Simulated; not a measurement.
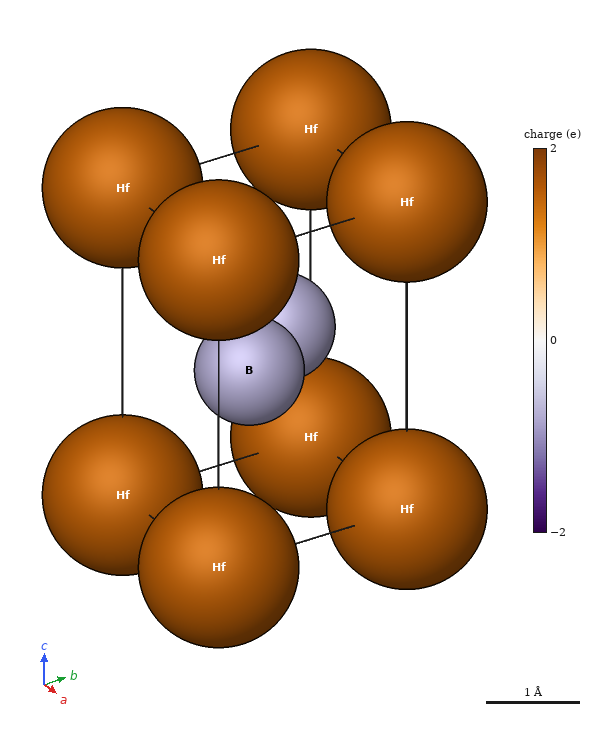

This spheres-only model is shown slightly off an axis. Lines trace the edges of the simulation cell. The atoms of this HfB$_{2}$ cell are coloured by their Bader charge.

Computational set-up: DFT PBEsol, scalar-relativistic, plane waves, PAW, E_cut = 420 eV, Brillouin-zone sampling on an 18×18×12 mesh, Gaussian smearing of 0.1 eV, no spin polarisation.

Question: What do the colours say about charge transfer?

Answer: Most positive: Hf; most negative: B. Charges: about Hf +1.5 e; B -0.8 e.

The cell started as a structure as deposited in the Crystallography Open Database. Earlier steps of the study, as a rule a relaxation of our own, may have changed the cell and positions, so they can lie some per cent off the listed ones. An electronic-structure calculation with the program was run on it.

A run of the PBEsol single point behind this (3 atoms in its input) took 1.9 min of wall time on one thread of Intel Xeon at 2.5 GHz (Skylake/Cascade Lake), with a peak memory of 0.56 GiB. The host was shared with other jobs. The program was a development build.
